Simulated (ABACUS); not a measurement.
Electronic-structure run of MnO2 (part 3 of 3)

MnO2 (P6₃/mmc, 6 atoms in the cell); Kohn-Sham DFT of a periodic cell, PBEsol, SG15 ONCV 1.2 PBE, spin-polarised (ABACUS 3.10.1); cutoff 1319.75 eV, 9×9×2 k-mesh, fermi-dirac of 0.05 eV, collinear spins. The structure derives from a Materials Project entry.

Geometry of the input (Å; fractional positions):
```
2.8550  0.0000  0.0000
-1.4275  2.4725  0.0000
0.0000  0.0000  10.2217
Mn 0.0000  0.0000  0.5000
Mn 0.0000  0.0000  0.0000
O  0.6667  0.3333  0.4069
O  0.6667  0.3333  0.0931
O  0.3333  0.6667  0.5931
O  0.3333  0.6667  0.9069
```

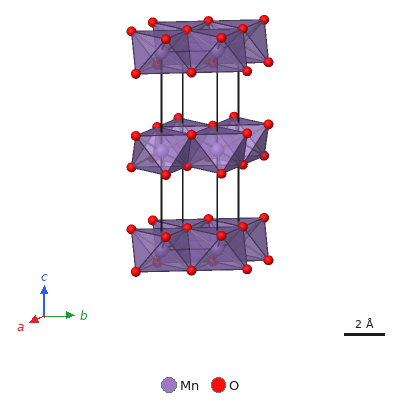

The structure (polyhedral view of the cell of the calculation, seen slightly off an axis; polyhedra are completed across the faces of the cell). An atom can appear more than once, as a periodic image.

### Key numbers

| quantity | value |
| --- | --- |
| outcome | converged |
| space group (tolerance 0.01 Å) | P6₃/mmc (194) |
| electrons treated | 54 |
| free energy | −7146.0002 eV |
| Fermi energy | 7.185 eV |
| gap on the k-point mesh | 0.96 eV |
| net moment of the cell | 6.00 μB |
| integrated absolute moment | 6.11 μB |
| pressure | −0.39 GPa |
| largest force (length of the vector) | 0.049 eV/Å |

### Remarks

Semilocal DFT without U tends to delocalise the d electrons of such compounds and to underestimate the gap.

Hardware used: 4 MPI ranks of AMD EPYC 7R43 (Zen 3). The host was shared with other jobs.
